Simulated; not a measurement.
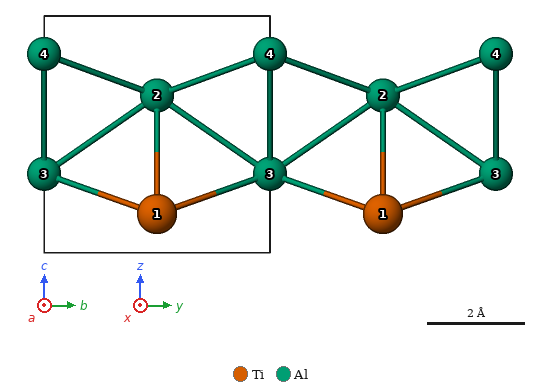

A crystal of TiAl$_{3}$ (Pmm2): the cell is strained in shear in the yz plane, with the atoms kept at their fractional coordinates. x, y and z are the Cartesian axes of the input. The picture shows the reference cell. Style: ball-and-stick. Shown: the cell of the calculation, repeated 3 × 2 × 1 with one cell outlined, along the a axis.

These are results of DFT PBEsol, scalar-relativistic, plane waves, PAW, not measurements. Set-up: plane-wave cutoff 420 eV; k-point mesh 18 × 10 × 10; occupations gaussian; smearing width 0.15 eV; no spin polarisation. Energies (free energies at the smearing named) are counted from the relaxed crystal.

The input:
```yaml
crystal:
  lattice:
    - [2.7813912058, 0.0, 0.0]
    - [0.0, 4.6710700323, 0.0]
    - [0.0, 0.0, 4.8934030395]
  atoms:
    - { symbol: Ti, position: [0.0, 0.5, 0.1631682049] }
    - { symbol: Al, position: [0.5, 0.5, 0.664046524] }
    - { symbol: Al, position: [0.5, 0.0, 0.3331101826] }
    - { symbol: Al, position: [0.0, 0.0, 0.8396740885] }
basis:
  ecutwfc: 420
kpoints:
  mp_grid: { grid: [18, 10, 10] }
hamiltonian:
  xc: pbesol
scf:
  occupations: { method: gaussian, width: 0.15 }
output:
  forces: true
  stress: true
  eigenvalues: true
```

Command:
```bash
dft run input.yaml --threads 1 --pin off --max-ram 2560MiB --backend cpu --events-out ev --progress --plain --runs-dir out
```

> Predict the energy profile (the strain: −0.020, −0.010, 0.000, 0.005, 0.015).

| engineering shear strain | E − E(ref) (meV/atom) |
| --- | --- |
| −0.020 | 1.40 |
| −0.010 | 0.35 |
| 0.000 | 0.00 |
| 0.005 | 0.09 |
| 0.015 | 0.79 |

Of the computed points the lowest is at the strain 0.00, 0.00 meV/atom. The curvature at zero strain, (1/V) d²E/dε², is about 71 GPa; it is C₄₄ with clamped ions. The distortion takes the space group from Pmm2 to Pm. At the strain −0.02 the cell of the drawing goes α 90.0° → 91.1°.

As a plot:

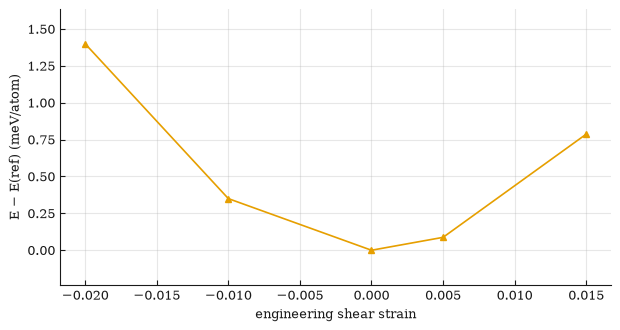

Time and hardware: 5 of the runs behind this (PBEsol single point; inputs of 4 atoms) took 28 to 43 s of wall time each (median 34 s), on one thread of Intel Xeon Platinum 8488C (Sapphire Rapids). The hosts were shared, so the times are rough. The program was a development build.
